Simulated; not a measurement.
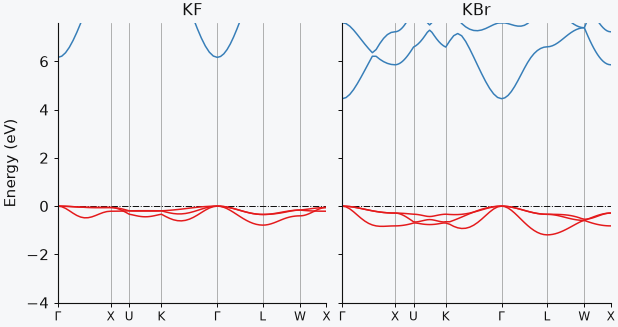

Band structures of two compounds with space group Fm-3m and 2 atoms in the cell that differ in one element, each in its own cell. Zero is the valence-band top, or the Fermi level for a metal. Computed with an electronic-structure code: DFT, PBE, all-electron LAPW, scalar-relativistic, no spin polarisation.

Q: What does putting Br in place of F do to the gap?

A: Gaps along the path: KF 6.17 eV (direct), at 19.1 Å³ per atom; KBr 4.45 eV (direct), at 35.7 Å³ per atom. Going from F to the heavier Br narrows the gap by 1.71 eV.

Time and hardware: of two timed runs behind this (inputs of 2 atoms), the shorter needed 9.8 s of wall time and the longer 11 s, on one thread of Arm Neoverse V1. The hosts were shared, and the program was a development build.
